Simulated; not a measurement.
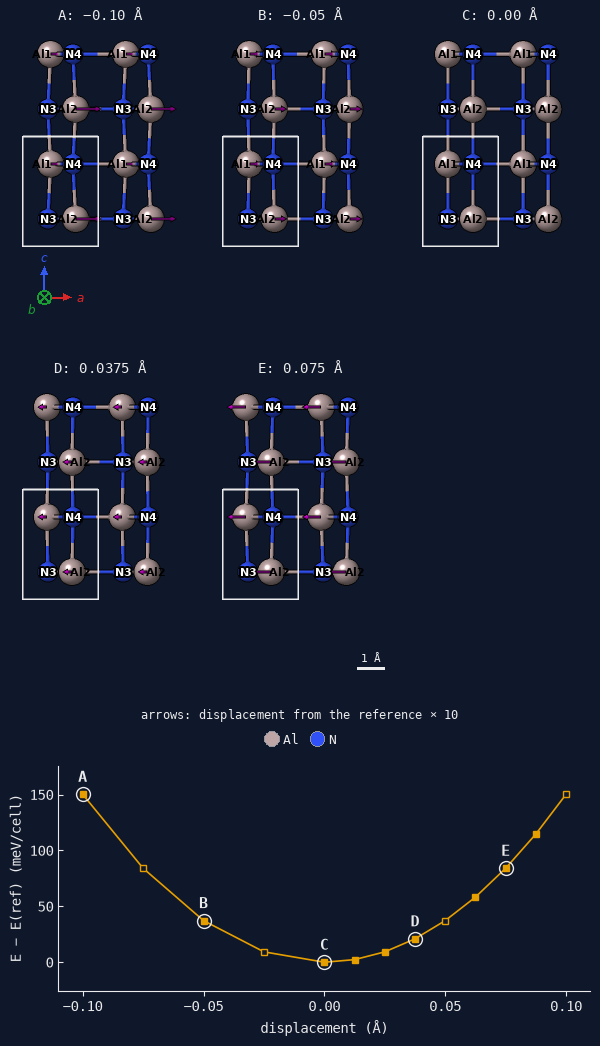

A scan of crystalline AlN (P6_3/mmc): the whole Al sublattice is shifted rigidly, towards the nearest copy of atom 4 (N) at 1.912 Å, all else fixed. The lettered frames are marked on the plot. Hollow markers are points alike by symmetry, not computed again. A ball-and-stick model of the cell of the calculation, repeated 2 × 2 × 2 with one cell outlined, seen along the b axis. Purple arrows: displacements from the reference.

All numbers below come from DFT PBEsol, scalar-relativistic, plane waves, PAW. (plane-wave cutoff 420 eV; k-point mesh 12 × 12 × 6; occupations gaussian; smearing width 0.05 eV; no spin polarisation). Energies (free energies at the smearing named) are counted from the cell as listed in its source, which wasn't relaxed.

> Describe the profile.

The lowest computed point lies at the displacement 0.00 Å (0.0 meV/cell). At the ends of the scan the energy is 150.2 meV/cell (−0.10 Å) and 150.2 meV/cell (0.10 Å). A fit over the points gives a curvature at zero of about 30 eV/Å² per cell. The well is symmetric. At the highest point the shortest interatomic distance is 1.81 Å, against 1.91 Å in the reference. The distortion takes the space group from P6_3/mmc to Amm2.

Run times: 9 of the runs behind this (PBEsol single point; inputs of 4 atoms) took 2 to 10 s of wall time each (median 7 s), on one thread of Arm Neoverse V2. Launch command: `dft run input.yaml --threads 1 --pin off --max-ram 2560MiB --backend cpu --events-out ev --progress --plain --runs-dir out`. The hosts were shared, and the program was a development build.
